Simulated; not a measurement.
Consider this structure.

```cif
data_structure
_symmetry_space_group_name_H-M 'P 1'
_symmetry_Int_Tables_number 1
_cell_length_a 3.4621
_cell_length_b 4.9425
_cell_length_c 4.6934
_cell_angle_alpha 90.000
_cell_angle_beta 90.000
_cell_angle_gamma 90.000
_cell_volume 80.31
loop_
_atom_site_label
_atom_site_type_symbol
_atom_site_fract_x
_atom_site_fract_y
_atom_site_fract_z
_atom_site_occupancy
Cd1 Cd 0.50000 0.00000 0.50000 1
Ag1 Ag 0.00000 0.00000 0.00000 1
Cd2 Cd 0.00000 0.50000 0.50000 1
Ag2 Ag 0.50000 0.50000 0.00000 1
```

**What crystal do these data define?**

The formula is CdAg. Its lattice is base-centred orthorhombic, its space group Cmmm (No. 65). Atoms per cell: 4 (2 Cd, 2 Ag). Each Cd is bonded to four Ag and four Cd in a cubic arrangement (2.92 Å to Ag, 3.02 Å to Cd). Around each Ag lie four Cd and four Ag in a cubic arrangement (2.92 Å to Cd, 3.02 Å to Ag). The bonds build a three-dimensional framework.

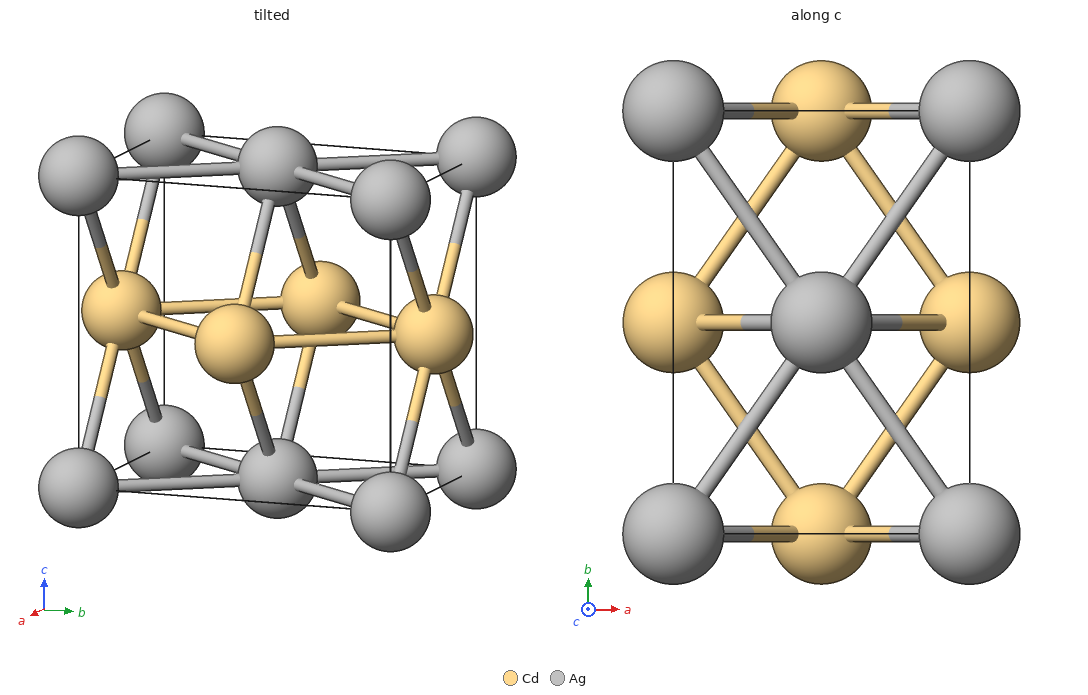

The crystal in a ball-and-stick representation, seen slightly off an axis and along the c axis. Lines trace the edges of the conventional unit cell.

The structure was taken from a structure listed in the Materials Project. The cell was then strained or its atoms displaced on purpose. It was the input of a calculation with the program.

At this level of theory the cell isn't at rest (stretched, at -7 GPa), so its distances can differ from those at equilibrium, the more so the softer the solid.

The PBEsol single point behind this (2 atoms in its input) took 7 s on one thread (processor not recorded). The program was a development build.
